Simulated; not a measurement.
Ta2Si: single-point calculation

- system: Ta2Si (I4/mcm, 6 atoms in the cell)
- method: DFT, LDA, plane waves, PAW, no spin polarisation

The structure derives from a Materials Project entry. Some settings of this run were made unusual or wrong on purpose. Figures and captions count atoms from 1; the log counts them from 0 in places.

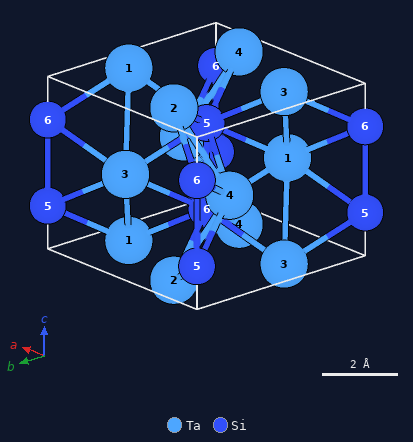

**Figure 1.** The structure as given in the input (ball-and-stick view of the cell 2 times as large as that of the calculation, set on its symmetry axes, seen at an oblique angle; atoms are numbered from 1 in the order of the input). An atom can appear more than once, as a periodic image. Near neighbours in the periodic cell (some may lie outside the picture): Ta has 4 Si at 2.59 Å and 3 Ta at 2.78 to 2.91 Å; Si has 2 Si at 2.49 Å and 8 Ta at 2.59 Å.

Input
```yaml
crystal:
  lattice:
    - [-3.027016265, 3.027016265, 2.4872491781]
    - [3.027016265, -3.027016265, 2.4872491781]
    - [3.027016265, 3.027016265, -2.4872491781]
  atoms:
    - { symbol: Ta, position: [0.6621979404, 0.8378020596, 0.5] }
    - { symbol: Ta, position: [0.8378020596, 0.3378020596, 0.1756041192] }
    - { symbol: Ta, position: [0.3378020596, 0.1621979404, 0.5] }
    - { symbol: Ta, position: [0.1621979404, 0.6621979404, 0.8243958808] }
    - { symbol: Si, position: [0.25, 0.25, 0.0] }
    - { symbol: Si, position: [0.75, 0.75, 0.0] }
basis:
  ecutwfc: 420
kpoints:
  mp_grid: { grid: [10, 10, 10] }
hamiltonian:
  xc: lda
scf:
  occupations: { method: fermi_dirac, width: 0.15 }
  convergence: { dr2_threshold: 1.0e-16 }
  max_iter: 60
output:
  forces: true
  eigenvalues: true
  stress: true
```

Hardware: 2 threads of AMD EPYC (Zen 3), 32 GiB of memory available, shared host.

Command:
```bash
dft run input.yaml --threads 2 --pin off --max-ram 7168MiB --backend cpu --events-out ev --progress --plain --runs-dir out
```

The program's output
```
band count auto-derived: 37 (N_el = 60.0; filled up to band 30; 36 by the electrons, moments and atoms)
Engine: dft, x86_64-unknown-linux-gnu
Pseudopotentials: kind: paw
Pseudopotential: Ta, paw, valence charge 13, recommended cutoff 420 eV (normal), Ta.paw
Pseudopotential: Si, paw, valence charge 4, recommended cutoff 420 eV (normal), Si.paw
Functional definition: SPW92
  exchange = slater_x
  correlation = pw_c
Crystal: 6 atoms, lattice volume = 91.161 Å³
Basis set: ecut = 420 eV, 1785 PW (Γ)
Bands: 37, of which v1, the nominal top of the filled ones, is band 30 counted from 1 (29 counted from 0)
Symmetry: 16 space group operations
Space group: I4/mcm (ITA 140), of the structure as read, at distance tolerance 4.5e-5 Å
k-points: 102 of 1000
Non-local potential: Ta, projectors of the file, l = 0: 3, l = 1: 2, l = 2: 2, l = 3: 1
Non-local potential: Si, projectors of the file, l = 0: 2, l = 1: 2, l = 2: 2
PAW form: soft (Blöchl's): semilocal exchange-correlation on the pseudo side does not see the compensation charge
PAW frozen core: Ta, regenerated for the run's functional, and the local potential with it (the file was generated under x = pbe(κ = 0.804, μ = 0.2195149727645171), c = pbe(β = 0.06672455060314922))
PAW frozen core: Si, regenerated for the run's functional, and the local potential with it (the file was generated under x = pbe(κ = 0.804, μ = 0.2195149727645171), c = pbe(β = 0.06672455060314922))
PAW one-centre angular grid: Ta, 590 points (default); XC on 64 Gauss nodes
PAW one-centre angular grid: Si, 110 points (default); XC on 64 Gauss nodes
Initial density: superposition of atomic densities (neutral atoms: chi_scale 0, normalization atom), corrected by the library's trained network
Initial wavefunctions: pseudopotential atomic-orbital guess
Functional: x = slater, c = lda
SCF iter   1: F=—  HF=-39951.358317 eV  |F-HF|=—  |Δ(HF+E_count)|=         —  Δρ=5.27e-3  dr2=1.82e-2  ethr=1.77e-3  ⟨swp⟩=5.3  Hψ=15822  notcnv=0
preconditioner: auto → Kerker (q_TF=auto, 2.545 Å⁻¹)  [metal: Δε(μ)=0.009 eV  Ē_g=5.832 eV  σ=0.150 eV  W_gap=0.02  n_scr=18 (ndim 8)  ℏωp=20.6 eV  f_vac=0.000  D(μ)=3.49/eV (n_scr^D=18)]
SCF iter   2: F=—  HF=-39951.355365 eV  |F-HF|=—  |Δ(HF+E_count)|=   2.95e-3  Δρ=3.09e-3  dr2=5.53e-3  ethr=3.03e-5  ⟨swp⟩=1.9  Hψ=4974  notcnv=0
SCF iter   3: F=—  HF=-39951.354272 eV  |F-HF|=—  |Δ(HF+E_count)|=   1.09e-3  Δρ=4.28e-4  dr2=1.31e-4  ethr=9.21e-6  ⟨swp⟩=2.1  Hψ=4786  notcnv=0
SCF iter   4: F=—  HF=-39951.354235 eV  |F-HF|=—  |Δ(HF+E_count)|=   3.70e-5  Δρ=6.76e-5  dr2=2.05e-6  ethr=2.19e-7  ⟨swp⟩=2.0  Hψ=5280  notcnv=0
SCF iter   5: F=—  HF=-39951.354234 eV  |F-HF|=—  |Δ(HF+E_count)|=   9.95e-7  Δρ=6.21e-6  dr2=5.32e-8  ethr=3.42e-9  ⟨swp⟩=2.0  Hψ=5430  notcnv=0
SCF iter   6: F=—  HF=-39951.354234 eV  |F-HF|=—  |Δ(HF+E_count)|=   1.21e-8  Δρ=1.46e-6  dr2=3.93e-9  ethr=8.87e-11  ⟨swp⟩=2.0  Hψ=5246  notcnv=0
SCF iter   7: F=—  HF=-39951.354234 eV  |F-HF|=—  |Δ(HF+E_count)|=  9.46e-10  Δρ=2.85e-7  dr2=1.54e-10  ethr=6.55e-12  ⟨swp⟩=2.0  Hψ=5210  notcnv=0
SCF iter   8: F=—  HF=-39951.354234 eV  |F-HF|=—  |Δ(HF+E_count)|=  1.46e-11  Δρ=4.22e-8  dr2=3.34e-12  ethr=2.57e-13 (applied; sched 1.00e-12)  ⟨swp⟩=2.0  Hψ=5272  notcnv=0
SCF iter   9: F=—  HF=-39951.354234 eV  |F-HF|=—  |Δ(HF+E_count)|=  2.18e-11  Δρ=4.95e-9  dr2=2.79e-14  ethr=5.56e-15 (applied; sched 1.00e-12)  ⟨swp⟩=2.2  Hψ=5618  notcnv=0
SCF iter  10: F=—  HF=-39951.354234 eV  |F-HF|=—  |Δ(HF+E_count)|=  2.91e-11  Δρ=6.24e-10  dr2=2.65e-16  ethr=4.64e-17 (applied; sched 1.00e-12)  ⟨swp⟩=2.4  Hψ=6710  notcnv=0
SCF iter  11: F=-39951.354234 eV  HF=-39951.354234 eV  |F-HF|=0.00e0  |Δ(HF+E_count)|=  1.46e-11  Δρ=9.51e-11  dr2=9.10e-18  ethr=1.00e-12  ⟨swp⟩=2.0  Hψ=7214  notcnv=0
SCF 1 converged in 11 iterations: F = -39951.354234 eV  dr2 = 9.10e-18
  greatest PAW one-centre occupation: 1.000 electrons in one spin orbital (limit 2), on the Ta atom at site 3 (counted from 0), in its partial waves of l = 0
```

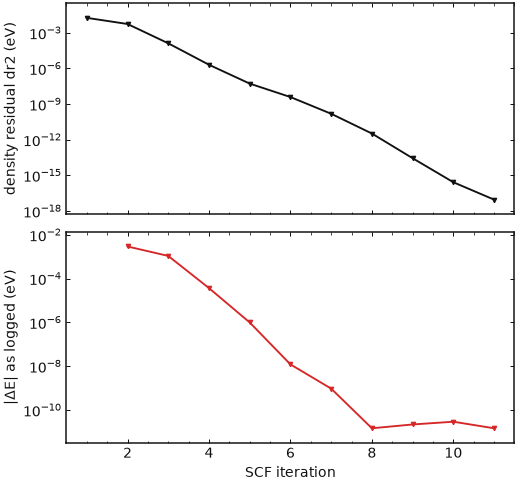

**Figure 2.** Convergence of the self-consistent field: density residual dr2 and size of the energy change against the SCF iteration. The residual falls at every step.

```
SCF converged after 11 iterations
Free energy (F): -39951.354234 eV
Harris-Foulkes:  -39951.354234 eV  (|F-HF|=0.00e0)
Internal energy: -39951.095549 eV  (E = F + TS)
E sigma→0 (E₀):  -39951.224892 eV
Entropy (-TS):   -0.258685 eV (-43.114 meV/atom)
Fermi energy:    18.304499 eV
--- Per-component energies (eV) ---
  E_band       = -369.981175
  E_kinetic    = 1566.050939
  E_local      = -2393.759806  (includes V_loc(G=0)·N_el)
  E_nonlocal   = 136.667921
  E_hartree    = 862.413788
  E_xc         = -986.638803
  E_vxc        = -922.949880  (∫ρ·V_xc dr)
  E_paw        = -33569.952023  (= ΣΔE_a)
  E_vpaw       = -480.818462  (= ΣTr[D̂ρ^β])
  E_aug_tail   = 0.000538  (compensation charges beyond the density's cutoff)
  E_ewald      = -5567.082374
  E_core_change = 1.204273  (= ΣΔE_core)
  E_smearing   = -0.258685  (= −TS)
  E_closure    = -0.000000  (closes the sum)
  Σ components = -39951.354234   (vs F -39951.354234, Δ=0.00e0)
--- Forces (eV/Å), atoms counted from 1 ---
  atom   1  Ta    -0.00012749     0.00012749    -0.00000000
  atom   2  Ta    -0.00012749    -0.00012749     0.00000000
  atom   3  Ta     0.00012749    -0.00012749    -0.00000000
  atom   4  Ta     0.00012749     0.00012749     0.00000000
  atom   5  Si    -0.00000000     0.00000000     0.00000000
  atom   6  Si    -0.00000000    -0.00000000     0.00000000
  max |Σ_I F_I| component: 3.47e-17 eV/Å
--- Stress (GPa, compression-positive) ---
        4.954074       0.000000       0.000000
        0.000000       4.954074      -0.000000
        0.000000      -0.000000       4.946638
  P = ⅓ Tr σ = 4.9516 GPa (49.516 kbar)
--- Band table (eV; the first three rows and the last of 102) ---
  k-point 0: bands = ["-49.2883", "-49.2378", "-49.1847", "-49.1847", "-16.0964", "-16.0546", "-16.0546", "-15.9973", "-15.9961", "-15.9961", "-15.9342", "-15.8026", "-15.7040", "-15.3936", "-15.3568", "-15.3568", "6.0435", "10.6765", "13.2954", "13.4474", "13.9453", "13.9453", "15.7058", "15.7154", "15.7154", "15.7459", "15.7459", "16.2804", "18.5048", "18.5617", "19.2278", "19.6663", "19.6663", "19.9819", "19.9819", "20.1089", "22.2549"]
  k-point 1: bands = ["-49.2865", "-49.2377", "-49.1866", "-49.1847", "-16.1094", "-16.0561", "-16.0552", "-16.0110", "-15.9964", "-15.9675", "-15.9251", "-15.8103", "-15.6851", "-15.3971", "-15.3745", "-15.3575", "6.1342", "10.7375", "12.9873", "13.0524", "14.2065", "14.3802", "15.4604", "15.6445", "15.6645", "15.7017", "15.8583", "16.2993", "18.3280", "18.5519", "19.1448", "19.3019", "19.5146", "20.0801", "20.4678", "20.4843", "22.5321"]
  k-point 2: bands = ["-49.2815", "-49.2372", "-49.1922", "-49.1847", "-16.1211", "-16.0537", "-16.0524", "-16.0442", "-15.9972", "-15.9182", "-15.9066", "-15.8290", "-15.6399", "-15.4206", "-15.4076", "-15.3596", "6.3902", "10.9100", "12.3546", "12.6909", "14.5249", "14.5919", "15.3577", "15.5279", "15.6523", "15.6916", "16.0301", "16.0574", "18.1567", "18.6693", "18.8708", "18.9580", "19.1233", "20.4812", "20.9555", "21.3276", "22.7670"]
  k-point 101: bands = ["-49.2273", "-49.2273", "-49.2225", "-49.2189", "-16.2626", "-16.1866", "-16.0923", "-15.9469", "-15.9469", "-15.8444", "-15.7499", "-15.7338", "-15.5130", "-15.5130", "-15.4888", "-15.4888", "8.2733", "10.9308", "11.9006", "11.9006", "12.5977", "14.5380", "14.5380", "15.0143", "15.9439", "16.7387", "17.1959", "17.2106", "17.2762", "17.2762", "18.0640", "18.4626", "19.0051", "19.0051", "21.1349", "21.9573", "21.9706"]
```

Outcome

| quantity | value |
| --- | --- |
| outcome | converged |
| space group (tolerance 0.01 Å) | I4/mcm (140) |
| electrons treated | 60 |
| free energy | −39951.3542 eV |
| Fermi energy | 18.304 eV |
| gap on the k-point mesh | none (metallic) |
| pressure | 4.95 GPa |
| largest force (length of the vector) | under 0.001 eV/Å |
| wall time | 13 s (CPU time 26 s) |
| peak memory | 0.56 GiB |

A setting was made wrong on purpose: an extremely tight threshold (`scf.convergence.dr2_threshold`). The threshold was met all the same, at the cost of more iterations. Results are sensitive to the k-point mesh.
